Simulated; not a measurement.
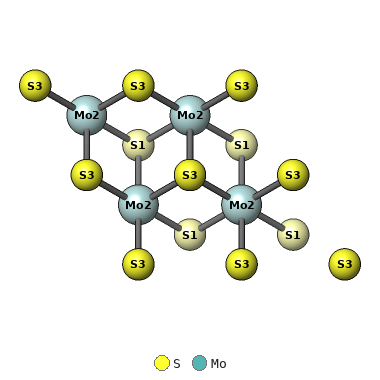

The system is S on a two-dimensional sheet of MoS₂ (1T type) (3 atoms of substrate and one adsorbate in a 1 × 1 cell); the picture shows it without the atoms that are moved over the map. S is moved over the surface cell; relaxed at each place: the height of the adsorbate's atoms; substrate rigid; the origin of the map has the adsorbate above S3. Places are given modulo a cell vector. The map is drawn in real space over the plane of the surface. Grid: 6 × 6 points; 10 points were computed and 26 follow by symmetry. Energies are in eV, from the lowest grid point. With one adsorbate in each 1 × 1 cell, its nearest image is 3.1 Å away, so neighbouring adsorbates interact. Computed with DFT PBE+D3(BJ), scalar-relativistic, plane waves, PAW. Settings: cutoff 420 eV, k-mesh 9×9×1, gaussian smearing 0.1 eV, spin-polarised.

Range: position of S4 along the first surface vector from 0.000 to 0.833; position of S4 along the second surface vector from 0.000 to 0.833.

**Predict the map.**

The lowest grid point is at the top site over a surface S atom, (0/6, 0/6) of the cell vectors. It is the only kind of minimum in the scanned range. The highest grid point, a threefold hollow over a second-layer Mo atom, (2/6, 4/6) of the cell vectors, lies 0.85 eV above the lowest. On the interpolated surface the easiest way out of the lowest well to its copy in the next cell or period passes a barrier of about 0.58 eV. At the lowest point the adsorbate has 1 S at 1.93 Å as nearest neighbours, at the highest 3 S at 3.24 Å. Its relaxed height above the top atom is 1.93 Å at the lowest and 2.69 Å at the highest point.

```tsv
second ↓, first →	0/6	1/6	2/6	3/6	4/6	5/6
5/6	0.14	0.46	0.82	0.82	0.46	0.14
4/6	0.49	0.82	0.85	0.82	0.49	0.37
3/6	0.65	0.82	0.82	0.65	0.55	0.55
2/6	0.49	0.46	0.49	0.55	0.66	0.55
1/6	0.14	0.14	0.37	0.55	0.55	0.37
0/6	0.00	0.14	0.49	0.65	0.49	0.14
```

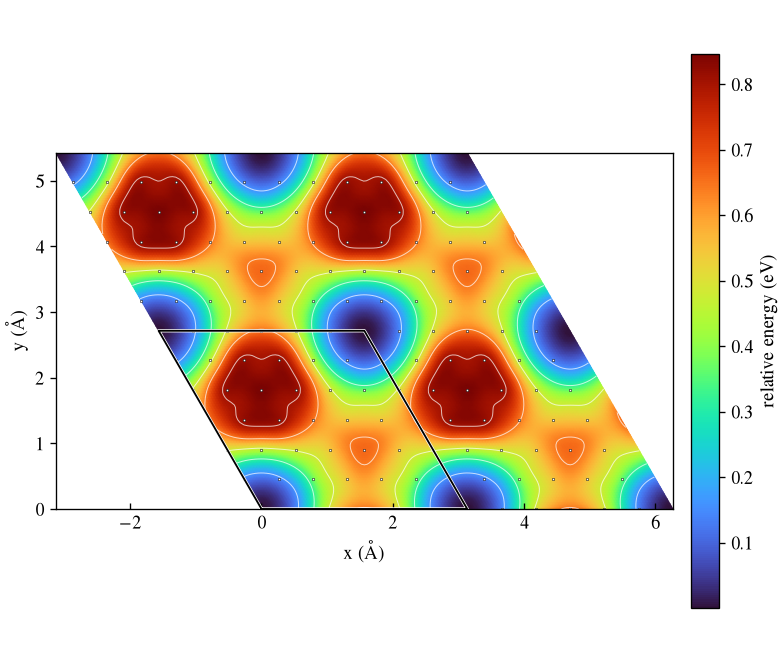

The picture shows a smooth colour map with a few white contour lines, dots at the grid points, the outline of one cell of the 2 × 2 shown. Between grid points the surface is interpolated.

Each point was launched as `dft run input.yaml --threads 1 --pin off --max-ram 3072MiB --backend cpu --events-out ev --progress --plain --runs-dir out`. Time for the 10 points that were run: 12 min on 1 thread of Intel(R) Xeon(R) 6975P-C (Granite Rapids) (shared host).

PAW datasets: the set soft_1.
